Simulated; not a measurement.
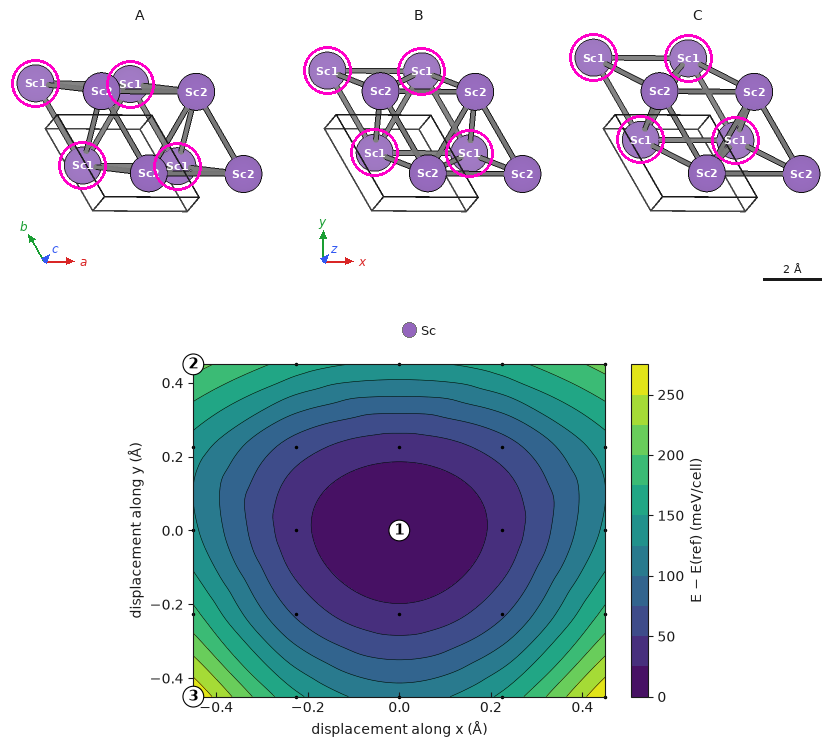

A crystal of Sc (P6_3/mmc): Sc1 (one in each cell of 2 atoms) is moved over the plane of the Cartesian directions x and y, all else fixed. The map is interpolated between the computed points (dots). The frames are shuffled; each belongs to one numbered point. Style: ball-and-stick. Shown: the cell of the calculation, repeated 2 × 2 × 1 with one cell outlined, nearly along the normal of the scanned plane. The ringed atoms are those of the scanned coordinates.

The calculation used DFT PBEsol, scalar-relativistic, plane waves, PAW. Set-up: plane-wave cutoff 420 eV; k-point mesh 18 × 18 × 10; occupations gaussian; smearing width 0.15 eV; no spin polarisation. Energies (free energies at the smearing named) are counted from the cell as listed in its source, which wasn't relaxed.

### Which frame belongs to which numbered point?

Point 1 is frame B, at (0.000, 0.000) and 0.0 meV/cell; 2 is frame C, at (−0.450, 0.450) and 208.6 meV/cell; 3 is frame A, at (−0.450, −0.450) and 272.3 meV/cell. In pairs of (displacement along x (Å); displacement along y (Å)): the lowest computed point lies at (0.000, 0.000) (0.0 meV/cell), the highest at (−0.450, −0.450), (0.450, −0.450) (272.3 meV/cell).  Over the ranges scanned the energy rises by about as much along both axes.

Cost: 15 of the runs behind this (PBEsol single point; inputs of 2 atoms) took 5.6 to 49 s of wall time each (median 37 s), on one thread of Arm Neoverse V1 or Arm Neoverse V2. Launch command: `dft run input.yaml --threads 1 --pin off --max-ram 2560MiB --backend cpu --events-out ev --progress --plain --runs-dir out`. The hosts were shared with other jobs. The program was a development build.
